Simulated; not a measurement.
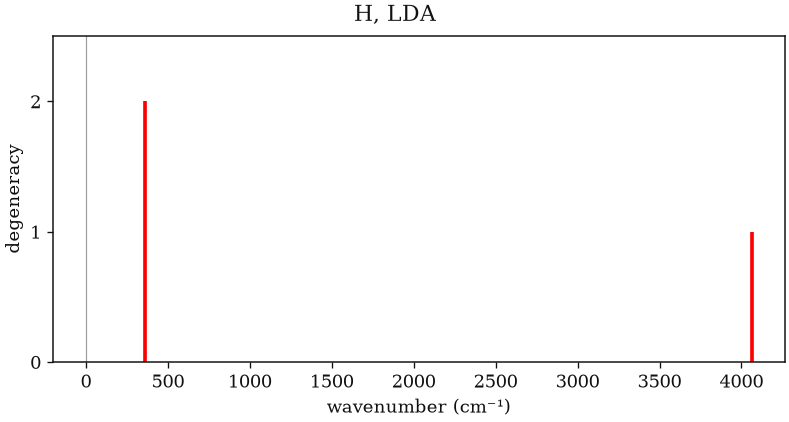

The plot gives the computed zone-centre optical phonon frequencies (the three acoustic modes are left out) for H, space group I4/mmm (No. 139).

Structure:
```yaml
crystal:
  lattice:
    - [-1.10211, 1.10211, 1.56904]
    - [1.10211, -1.10211, 1.56904]
    - [1.10211, 1.10211, -1.56904]
  atoms:
    - { symbol: H, position: [0.87830, 0.87830, 0.00000] }
    - { symbol: H, position: [0.12170, 0.12170, 0.00000] }
```

Computed with an electronic-structure code: harmonic phonon frequencies at the zone centre with atoms at rest in the given cell, without the long-range term of polar modes, the three translations left out, imaginary frequencies are negative; plane waves with PAW datasets, Γ-centred k mesh. Level: LDA, no spin polarisation.

- wave cutoff: 420 eV
- k mesh: 12×12×12
- occupations: fixed
- pressure: 20 GPa
- phonon method: linear response

This calculation gives: highest mode 4061.6 cm⁻¹ and lowest optical mode 357.0 cm⁻¹.

Now the cell is compressed by 11.1 % in volume, to 3.39 Å³/atom, with shape and atoms relaxed (pressure 30 GPa against 20). What happens?

The highest mode hardly changes (4061.6 and 4052.8 cm⁻¹) and the lowest optical mode rises from 357.0 to 391.7 cm⁻¹ (+10 %). The shift of the highest mode amounts to a Grüneisen parameter of −0.02.

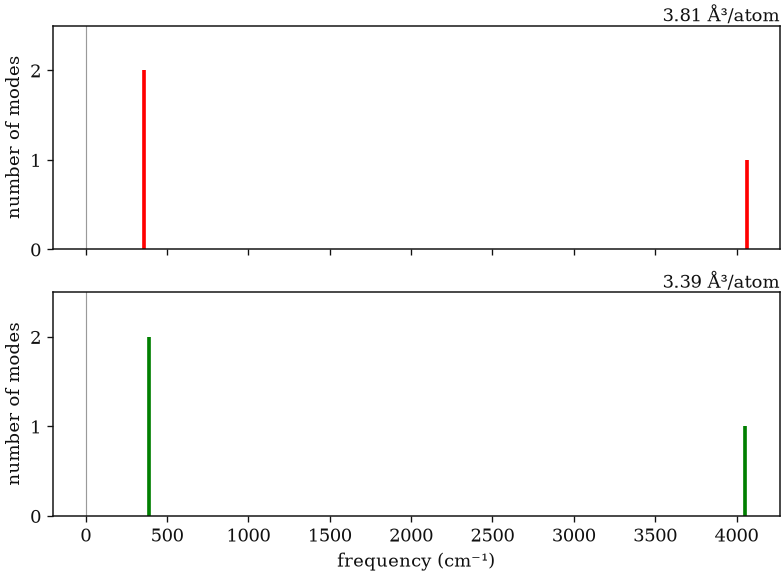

The two results together.

For 3.39 Å³/atom, limits of the calculation: response not fully shown to be converged on the k mesh.

Time and hardware: of two timed runs behind this (LDA phonon), the shorter took 7.1 s of wall time and the longer 9 s, on one thread (processor not recorded). The program was a development build.
